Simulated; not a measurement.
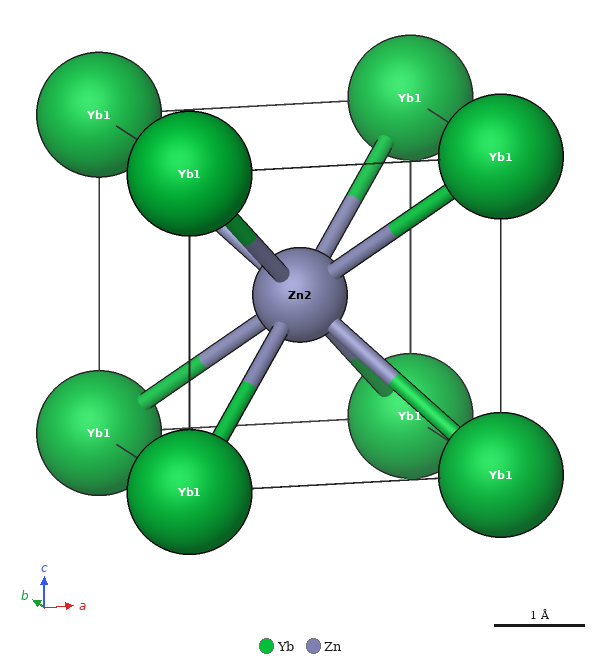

Reference structure: crystalline YbZn (set up in Pm-3m). A ball-and-stick model of the cell of the calculation, seen slightly off an axis.

All numbers below come from DFT, PBE, PAW with the program's default frozen-core files, scalar-relativistic. Settings: plane-wave cutoff 420 eV; k-point mesh 10 × 10 × 10; occupations fermi dirac; smearing width 0.03 eV; no spin polarisation.

The variant: All lengths are scaled by −0.7 % (volume −2.0 %), the atoms keeping their fractional coordinates. No relaxation follows.

Input
```yaml
crystal:
  lattice:
    - [3.6046435614, 0.0, 0.0]
    - [0.0, 3.6046435614, 0.0]
    - [0.0, 0.0, 3.6046435614]
  atoms:
    - { symbol: Yb, position: [0.0, 0.0, 0.0] }
    - { symbol: Zn, position: [0.5, 0.5, 0.5] }
kpoints:
  mp_grid: { grid: [10, 10, 10] }
scf:
  occupations: { method: fermi_dirac, width: 0.03 }
hamiltonian:
  xc: pbe
  pseudopotentials: { kind: paw }
output:
  forces: true
  stress: true
  eigenvalues: true
  efg: { contact_densities: true }
```

Question: Predict the response.

Answer: The energy falls by 2.9 meV per atom. The pressure goes from −1.3 to −0.6 GPa. All forces vanish by symmetry. Some distances before and after: Yb–Zn 3.143 → 3.122 Å. The space group stays Pm-3m (No. 221).

Time and hardware: of two timed runs behind this (inputs of 2 atoms), the shorter needed 3.5 s of wall time and the longer 10 s, on one thread (processor not recorded). The program was a development build.
